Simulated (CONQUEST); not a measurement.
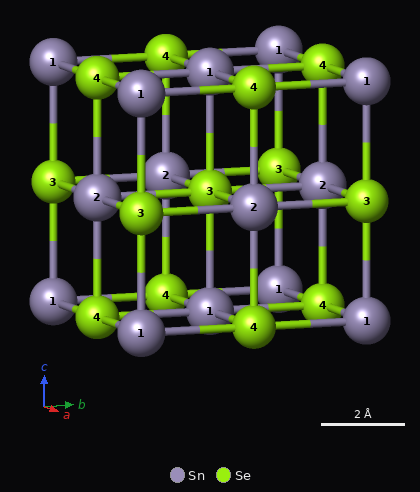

The structure (ball-and-stick view of the cell 2 times as large as that of the calculation, set on its symmetry axes, seen slightly off an axis; atoms are numbered from 1 in the order of the input).

Run report: SnSe, band-structure run

The run: band-structure run of SnSe (Fm-3m, 4 atoms in the cell). Method and program: Kohn-Sham DFT of a periodic cell, PBEsol, PseudoDojo NC PBEsol, spin-polarised (CONQUEST 1.3).

The structure derives from an entry of the Crystallography Open Database. It belongs to a series of runs on one base structure; here: volume scaled by 0.92.

**The input**
```
IO.Title SnSe
IO.Coordinates coords.dat
IO.FractionalAtomicCoords F
IO.Iprint 2
IO.Iprint_init 1
General.NumberOfSpecies 3
General.PseudopotentialType hamann
General.DistanceUnits A
AtomMove.TypeOfRun static
AtomMove.FullStress T
Grid.GridCutoff 100
DM.SolutionMethod diagon
Diag.MPMesh F
Diag.kT 0.00099223
minE.SCTolerance 1e-6
SC.MaxIters 100
Spin.SpinPolarised T
Spin.FixSpin F
SC.LinearMixingFactor 0.3
SC.MaxPulay 8
minE.SelfConsistent F
General.LoadRho T
Diag.KspaceLines T
Diag.NumKptLines 9
Diag.NumKpts 6
IO.writeDOS T
%block ChemicalSpeciesLabel
1 118.710 Sn_1
2 118.710 Sn_2
3 78.960 Se
%endblock
%block Sn_1
Atom.SpinNeUp 7.2500
Atom.SpinNeDn 6.7500
%endblock
%block Sn_2
Atom.SpinNeUp 6.8750
Atom.SpinNeDn 7.1250
%endblock
%block Se
Atom.SpinNeUp 8.0000
Atom.SpinNeDn 8.0000
%endblock
%block Diag.KpointLines
0.000000 0.000000 0.000000
0.000000 0.500000 0.000000
0.000000 0.500000 0.000000
0.500000 0.500000 0.000000
0.500000 0.500000 0.000000
0.000000 0.000000 0.000000
0.000000 0.000000 0.000000
0.000000 0.000000 0.500000
0.000000 0.000000 0.500000
0.000000 0.500000 0.500000
0.000000 0.500000 0.500000
0.500000 0.500000 0.500000
0.500000 0.500000 0.500000
0.000000 0.000000 0.500000
0.000000 0.500000 0.000000
0.000000 0.500000 0.500000
0.500000 0.500000 0.000000
0.500000 0.500000 0.500000
%endblock
```

Run on 1 thread of Intel Xeon (Granite Rapids), 64 GiB of memory available, shared host.

Run as:
```bash
Conquest (self-consistent run, then this one in the same folder)
```

**The program's output**
```
Simulation cell dimensions:     4.1401 A  x     4.1401 A  x     5.8550 A

      Atomic coordinates (A )
         Atom         X         Y         Z  Species
            1    0.0000    0.0000    0.0000        1
            2    3.9118    3.9118    5.5322        2
            3    0.0000    0.0000    5.5322        3
            4    3.9118    3.9118    0.0000        3
    Using
        This calculation includes non-local pseudopotentials,
         with a maximum core radius of      7.49378415

    Job title: SnSe
    Job to be run: static calculation

    Ground state search:
      Support functions represented with PAO basis
      1:1 PAO to SF mapping
      Spin-polarised electrons; population difference free
      Solving for the K matrix using diagonalisation
      Using Fermi-Dirac smearing

    Integration grid size:     36 x   36 x   60

    Integration grid spacing:  0.115 A  x 0.115 A  x 0.098 A

    Number of species:  3
    --------------------------------------------------------
    |   #  mass (au)  Charge (e)  SF Rad (A )  NSF  Label  |
    --------------------------------------------------------
    |   1    118.710      14.000        4.140   18  Sn_1   |
    |   2    118.710      14.000        4.140   18  Sn_2   |
    |   3     78.960      16.000        3.565   18  Se     |
    --------------------------------------------------------

    LibXC version:  6. 2. 2
    Using the GGA functional Perdew, Burke & Ernzerhof SOL
    Using the GGA functional Perdew, Burke & Ernzerhof SOL

           radial cut-off to be used is taken to be max PAO cut-off radius for this species:    7.493784

           greatest ang. mom. for making density from PAOs:  2

           radial cut-off to be used is taken to be max PAO cut-off radius for this species:    7.493784

           greatest ang. mom. for making density from PAOs:  2

           radial cut-off to be used is taken to be max PAO cut-off radius for this species:    6.366323

           greatest ang. mom. for making density from PAOs:  2
    Minimum blocs/proc is     1215. Maximum blocs/proc is     1215
    set_atom_dens: In set_atomic_density, electrons (spin=1):      30.125000000000
    set_atom_dens: In set_atomic_density, electrons (spin=2):      29.875000000000
 matrix_size & matrix_size_padH =           72          72

    Screened ion int: energy:    -302.807761549202 Ha

          Harris-Foulkes Energy            :      -399.517712963131430 Ha
          GroundState Energy (E-(1/2)TS)   :      -399.517723811226801 Ha
          Free Energy (E-TS)               :      -399.517734659322173 Ha
          DFT Total Energy                 :      -399.541581477658269 Ha
          Total number of electrons        :        60.000053850808911
          Number of electrons spin up      :        30.000024210048199
          Number of electrons spin down    :        30.000029640760712
          Spin polarisation (NeUP - NeDN)  :        -0.000005430712513
      | Number of electrons (u/d)=        30.000024       30.000030
      |* band energy as 2Tr[K.H] =       -64.771838798301033 Ha
      |  screened ion-ion energy =      -302.807761549201871 Ha
      |  Ha correction           =         0.686855224161284 Ha
      |  XC correction           =       -32.624967839789811 Ha
      | GS Energy as E-(1/2)TS   =      -399.517723811226801 Ha
      | Free Energy as E-TS      =      -399.517734659322173 Ha
      |* Harris-Foulkes energy   =      -399.517712963131430 Ha
      |* DFT total energy        =      -399.541581477658269 Ha
      |  estimated accuracy      =         0.023868514526839 Ha
    get_E_and_F: Change in energy during last step of electronic optimisation:  0.00000E+00

    BIBLIOGRAPHY: Please consider citing the following references in the conquest.bib file

    CONQUEST:         Bowler2002pt, Miyazaki2004, Nakata2020
    Basis:            Bowler2019
    DM:               Bowler:2006xr
    Pseudopotentials: Hamann2013, Bowler2019
    XC references from LibXC:
```

**File coords.dat**
```
    4.1400994090     0.0000000000     0.0000000000
    0.0000000000     4.1400994090     0.0000000000
    0.0000000000     0.0000000000     5.8549847340
4
  0.0000000000   0.0000000000   0.0000000000 1 T T T
  2.0700497045   2.0700497045   2.9274923670 2 T T T
  0.0000000000   0.0000000000   2.9274923670 3 T T T
  2.0700497045   2.0700497045   0.0000000000 3 T T T
```

**Summary**

- outcome: converged
- space group (tolerance 0.01 Å): Fm-3m (225)
- electrons treated: 60
- Fermi energy of the self-consistent step: −3.832 eV
- gap on the band path: 0.19 eV
- net moment of the cell: 0.00 μB
- wall time: 9.4 s
- peak memory: 0.5 GiB

**Remarks**

Points of doubt noted for this run: output prints bohr positions as angstrom.
